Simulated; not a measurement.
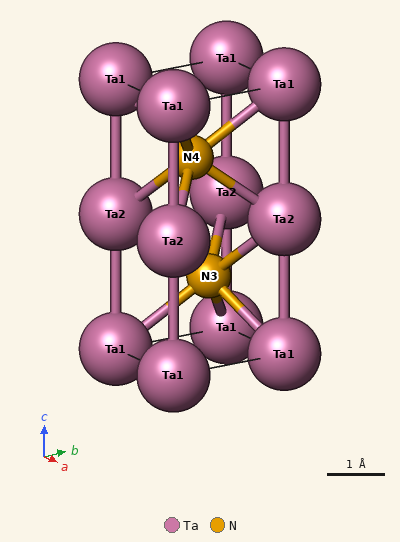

Fig. 1: The structure as given in the input (ball-and-stick view of the cell of the calculation, seen slightly off an axis; atoms are numbered from 1 in the order of the input). Near neighbours in the crystal (not all of them lie inside the picture): Ta has 6 N at 2.14 Å and 2 Ta at 2.43 Å; N has 6 Ta at 2.14 Å.

## TaN: band-structure calculation

TaN (4 atoms in the cell), computed with DFT, PBE, all-electron LAPW, scalar-relativistic, no spin polarisation.

The structure derives from an entry of the Crystallography Open Database. It belongs to a series of runs on one base structure; here: zz strain of -1 %. Figures and captions count atoms from 1; the log counts them from 0 in places.

Log
```
LAPW: plane waves up to 10.624 Å⁻¹, error target 5.0e-4 eV per atom; small_component_spin mean_spin; N in spheres of 0.923 Å, 7 of its electrons in bands, Dirac shells []; Ta in spheres of 1.217 Å, 45 of its electrons in bands, Dirac shells [] (how accurate: hamiltonian.pseudopotentials.lapw.basis_error, Limitations)
Engine: dft, x86_64-unknown-linux-gnu
Pseudopotentials: kind: all_electron
Pseudopotential: Ta, LAPW, valence charge 45, lapw/all_electron/scalar/gaussian/Ta, Koelling and Harmon's equation, gaussian nucleus
Pseudopotential: N, LAPW, valence charge 7, lapw/all_electron/scalar/gaussian/N, Koelling and Harmon's equation, gaussian nucleus
Functional definition: PBE
  parameter kappa = 0.804
  parameter beta = 0.06672455060314922
  exchange = pbe_x(kappa = kappa, mu = beta*pi^2/3)
  correlation = pbe_c(beta = beta)
Crystal: 4 atoms, lattice volume = 39.173 Å³
Basis set: ecut = 430.0059863213847 eV, 785 PW (Γ), exchange–correlation at level 2
Bands: 63, of which v1, the nominal top of the filled ones, is band 52 counted from 1 (51 counted from 0)
Symmetry: 24 space group operations
Space group: P63/mmc (ITA 194), of the structure as read, at distance tolerance 3.4e-5 Å
k-points: 36 of 405
Non-local potential: Ta, projectors of the file, none
Non-local potential: N, projectors of the file, none
Initial density: superposition of atomic densities (chi_scale 0.1, normalization cell, long waves kept (reshape's long-wave potential 0.00 eV rms))
Initial wavefunctions: plane waves of lowest kinetic energy (no species holds an atomic orbital)
Functional: x = pbe(κ = 0.804, μ = 0.2195149727645171), c = pbe(β = 0.06672455060314922)
iter 1 solved again at ethr=7.17e-3 eV; its pass at ethr=1.00e-1 eV (dr2=7.46e0 eV) is discarded
SCF iter   1: F=—  HF=-852122.433944 eV  |F-HF|=—  |Δ(HF+E_count)|=         —  Δρ=1.31e-1  dr2=7.46e0  ethr=7.17e-3  ⟨swp⟩=2.0  Hψ=14340  notcnv=0
preconditioner: auto → Kerker (q_TF=auto, 3.210 Å⁻¹)  [metal: Δε(μ)=0.024 eV  Ē_g=24.307 eV  σ=0.010 eV  W_gap=0.44  n_scr=22 (ndim 8)  ℏωp=46.0 eV  f_vac=0.000  D(μ)=5.20/eV (n_scr^D=84)]
iter 2 solved again at ethr=5.52e-4 eV; its pass at ethr=7.17e-3 eV (dr2=5.75e-1 eV) is discarded
SCF iter   2: F=—  HF=-852119.328434 eV  |F-HF|=—  |Δ(HF+E_count)|=    3.11e0  Δρ=3.68e-2  dr2=5.74e-1  ethr=5.52e-4  ⟨swp⟩=2.0  Hψ=11459  notcnv=0
SCF iter   3: F=—  HF=-852119.258248 eV  |F-HF|=—  |Δ(HF+E_count)|=         —  Δρ=3.53e-2  dr2=5.85e-1  ethr=5.52e-4  ⟨swp⟩=2.0  Hψ=7098  notcnv=0
the basis was enlarged: its passes take 1.8 MiB over the memory plan, 1 of 1 planned eigensolver slots
SCF iter   4: F=—  HF=-852119.287274 eV  |F-HF|=—  |Δ(HF+E_count)|=   2.90e-2  Δρ=1.64e-2  dr2=1.30e-1  ethr=5.52e-4  ⟨swp⟩=2.0  Hψ=6779  notcnv=0
SCF iter   5: F=—  HF=-852119.157373 eV  |F-HF|=—  |Δ(HF+E_count)|=   1.30e-1  Δρ=4.28e-3  dr2=5.80e-3  ethr=1.25e-4  ⟨swp⟩=2.0  Hψ=7164  notcnv=0
SCF iter   6: F=—  HF=-852119.157272 eV  |F-HF|=—  |Δ(HF+E_count)|=   1.02e-4  Δρ=1.37e-3  dr2=4.39e-4  ethr=5.57e-6  ⟨swp⟩=2.0  Hψ=7157  notcnv=0
SCF iter   7: F=—  HF=-852119.157403 eV  |F-HF|=—  |Δ(HF+E_count)|=   1.32e-4  Δρ=5.03e-4  dr2=8.40e-5  ethr=4.22e-7  ⟨swp⟩=2.6  Hψ=6836  notcnv=0
SCF iter   8: F=—  HF=-852119.157431 eV  |F-HF|=—  |Δ(HF+E_count)|=   2.81e-5  Δρ=1.25e-4  dr2=5.87e-6  ethr=8.08e-8  ⟨swp⟩=3.0  Hψ=6896  notcnv=0
SCF iter   9: F=—  HF=-852119.157433 eV  |F-HF|=—  |Δ(HF+E_count)|=   1.70e-6  Δρ=5.38e-5  dr2=1.53e-6  ethr=5.64e-9  ⟨swp⟩=3.0  Hψ=7027  notcnv=0
SCF iter  10: F=—  HF=-852119.157433 eV  |F-HF|=—  |Δ(HF+E_count)|=   4.11e-7  Δρ=1.57e-5  dr2=1.15e-7  ethr=1.47e-9  ⟨swp⟩=2.0  Hψ=6773  notcnv=0
SCF iter  11: F=-852119.157433 eV  HF=-852119.157433 eV  |F-HF|=1.40e-9  |Δ(HF+E_count)|=   2.18e-8  Δρ=2.93e-6  dr2=3.54e-9  ethr=1.10e-10  ⟨swp⟩=2.0  Hψ=6773  notcnv=0
SCF 1 converged in 11 iterations: F = -852119.157433 eV  dr2 = 3.54e-9
```

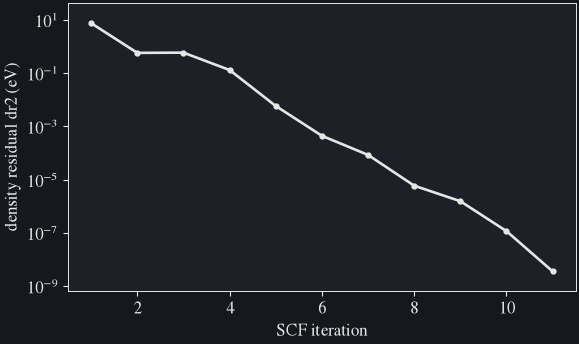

Fig. 2: Convergence of the self-consistent field: density residual dr2 against the SCF iteration. The residual falls almost steadily, with no more than small rises.

```
NSCF: frozen V_eff on 41 k-points
SCF converged after 11 iterations
Free energy (F): -852119.157433 eV
Harris-Foulkes:  -852119.157433 eV  (|F-HF|=1.40e-9)
Internal energy: -852119.155858 eV  (E = F + TS)
E sigma→0 (E₀):  -852119.156645 eV
Entropy (-TS):   -0.001575 eV (-0.394 meV/atom)
Fermi energy:    28.917627 eV
--- Per-component energies (eV) ---
  E_band       = -11179.603898
  E_kinetic    = 950889.732613
  E_xc         = -17633.377088
  E_electrostatic = -1785375.511382  (all electrons and nuclei)
  E_smearing   = -0.001575  (= −TS)
  E_closure    = 0.000000  (closes the sum)
  E_atoms      = -852082.224143  (free atoms, spherical and without spin; not in F)
  Σ components = -852119.157433   (vs F -852119.157433, Δ=0.00e0)
  Basis errors (estimates in eV, not in F): energy 1.3e-4 per atom: plane waves 1.1e-4 (6.1e-5 summed), levels above the bands 0.0e0, relativity 3.1e-8, radial functions 2.1e-5, core shells 1.4e-11; eigenvalues (radial functions only) 1.1e-6; not estimated: angular momenta, meshes, grids; target (lapw.basis_error) 5.0e-4; muffin-tin radii N 0.923 Å, Ta 1.217 Å
--- Forces (eV/Å), atoms counted from 1 ---
  atom   1  Ta     0.00000000    -0.00000000     0.00000000
  atom   2  Ta     0.00000000     0.00000000    -0.00000000
  atom   3  N      0.00000000    -0.00000000     0.00000000
  atom   4  N      0.00000000     0.00000000     0.00000000
  max |Σ_I F_I| component: 4.63e-18 eV/Å
--- Stress (GPa, compression-positive) ---
       36.058394       0.000000       0.000000
        0.000000      36.058394       0.000000
        0.000000       0.000000     125.350210
  P = ⅓ Tr σ = 65.8223 GPa (658.223 kbar)
--- Band table (eV; the first three rows and the last of 36) ---
  k-point 0: bands = ["-506.4918", "-506.4918", "-367.0234", "-367.0234", "-367.0234", "-367.0234", "-366.9822", "-366.9822", "-349.2512", "-349.2512", "-188.5861", "-188.5861", "-188.5861", "-188.5861", "-188.5576", "-188.5576", "-188.5575", "-188.5575", "-188.5265", "-188.5261", "-40.0116", "-39.6742", "-8.3939", "-6.4382", "-6.4382", "-6.0276", "-6.0276", "-5.1414", "8.3276", "8.4479", "8.4479", "8.4525", "8.4676", "8.4827", "8.4827", "8.5265", "8.5265", "8.5272", "8.5303", "8.6164", "8.6164", "8.6409", "9.8814", "13.4343", "18.7610", "20.8982", "20.8982", "23.5870", "25.2683", "25.2683", "25.3347", "26.9548", "26.9548", "28.3150", "28.3150", "31.8308", "33.2240", "34.1358", "34.1358", "35.8382", "36.5830", "36.5830", "42.0739"]
  k-point 1: bands = ["-506.4918", "-506.4918", "-367.0234", "-367.0234", "-367.0234", "-367.0234", "-366.9822", "-366.9822", "-349.2512", "-349.2512", "-188.5861", "-188.5861", "-188.5861", "-188.5861", "-188.5576", "-188.5576", "-188.5576", "-188.5576", "-188.5264", "-188.5262", "-39.9803", "-39.7074", "-8.1261", "-6.4002", "-6.4002", "-6.0681", "-6.0681", "-5.5085", "8.3443", "8.4442", "8.4565", "8.4565", "8.4737", "8.4926", "8.4926", "8.5195", "8.5195", "8.5275", "8.5300", "8.6011", "8.6011", "8.6122", "10.1794", "12.9598", "19.3821", "21.1628", "21.1628", "23.5207", "24.4212", "24.4212", "25.5832", "27.3062", "27.3062", "29.1356", "29.1356", "32.4842", "32.9317", "33.2875", "33.2875", "35.0455", "35.9699", "35.9699", "41.5480"]
  k-point 2: bands = ["-506.4918", "-506.4918", "-367.0234", "-367.0234", "-367.0234", "-367.0234", "-366.9822", "-366.9822", "-349.2512", "-349.2512", "-188.5861", "-188.5861", "-188.5861", "-188.5861", "-188.5576", "-188.5576", "-188.5576", "-188.5576", "-188.5264", "-188.5263", "-39.8974", "-39.7931", "-7.3910", "-6.3993", "-6.2996", "-6.2996", "-6.1728", "-6.1728", "8.3850", "8.4225", "8.4773", "8.4773", "8.4969", "8.5010", "8.5010", "8.5218", "8.5218", "8.5283", "8.5292", "8.5489", "8.5634", "8.5634", "10.9507", "11.9666", "20.7852", "21.9194", "21.9194", "22.3700", "23.0684", "23.0684", "27.5736", "28.2900", "28.2900", "29.4512", "29.4512", "30.6394", "32.9782", "32.9782", "33.7851", "34.4707", "34.4707", "34.5354", "39.6229"]
  k-point 35: bands = ["-506.4918", "-506.4918", "-367.0234", "-367.0234", "-367.0234", "-367.0234", "-366.9822", "-366.9822", "-349.2512", "-349.2512", "-188.5861", "-188.5861", "-188.5861", "-188.5861", "-188.5576", "-188.5576", "-188.5576", "-188.5576", "-188.5264", "-188.5263", "-39.8384", "-39.7362", "-7.1642", "-6.8969", "-6.8969", "-6.7207", "-6.7207", "-6.2189", "8.4481", "8.4481", "8.4742", "8.4773", "8.4912", "8.5049", "8.5062", "8.5062", "8.5090", "8.5090", "8.5259", "8.5465", "8.5465", "8.5740", "12.2779", "12.2779", "20.4992", "20.4992", "22.0510", "22.0510", "22.1050", "23.4560", "28.5983", "28.5983", "29.0477", "31.3855", "31.3855", "31.5148", "34.0960", "34.0960", "37.2405", "37.2405", "39.0931", "39.9793", "40.5443"]
```

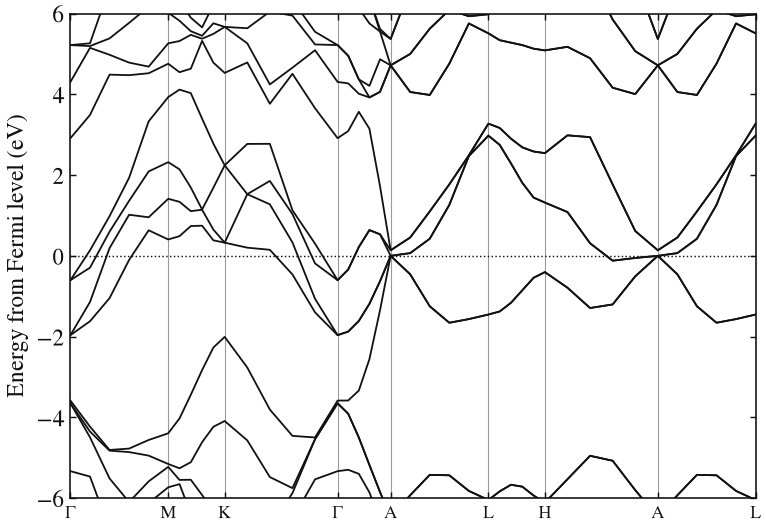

Fig. 3: Band structure along Γ–M–K–Γ–A–L–H–A–L, with energies from the Fermi level. Bands cross the Fermi level: a metal at this level of theory.

This output came from the following input.

Input file
```yaml
crystal:
  lattice:
    - [3.0480019786, 0.0, 0.0]
    - [-1.5240009893, 2.6396471442, 0.0]
    - [0.0, 0.0, 4.86882]
  atoms:
    - { symbol: Ta, position: [0.0, 0.0, 0.0] }
    - { symbol: Ta, position: [0.0, 0.0, 0.5] }
    - { symbol: "N", position: [0.3333333333, 0.6666666667, 0.25] }
    - { symbol: "N", position: [0.6666666667, 0.3333333333, 0.75] }
kpoints:
  mp_grid: { grid: [9, 9, 5] }
  band_path:
    path:
      - [0.0, 0.0, 0.0]
      - [0.5, 0.0, 0.0]
      - [0.3333333333, 0.3333333333, 0.0]
      - [0.0, 0.0, 0.0]
      - [0.0, 0.0, 0.5]
      - [0.5, 0.0, 0.5]
      - [0.3333333333, 0.3333333333, 0.5]
      - [0.0, 0.0, 0.5]
      - [0.5, 0.0, 0.5]
    npoints: 5
scf:
  occupations: { method: fermi_dirac, width: 0.01 }
hamiltonian:
  xc: pbe
  pseudopotentials: { kind: all_electron, lapw: { basis_error: 0.0005 } }
output:
  forces: true
  stress: true
  eigenvalues: true
```

Launch command:
```bash
dft run input.yaml --threads 1 --pin off --max-ram 4096MiB --backend cpu --events-out ev --progress --plain --runs-dir out
```

Results in brief

| quantity | value |
| --- | --- |
| outcome | converged |
| space group (tolerance 0.01 Å) | P6₃/mmc (194) |
| electrons in bands | 104 |
| free energy | −852119.1574 eV |
| Fermi energy | 28.918 eV |
| pressure | 65.82 GPa |
| electronic character | metal |
| largest force (length of the vector) | under 0.001 eV/Å |
| hardware | 1 thread of Intel Xeon (Granite Rapids), 64 GiB of memory available, shared host |
| wall time | 35 s |
| peak memory | 0.62 GiB |

Spin–orbit coupling is left out, which matters for Ta.
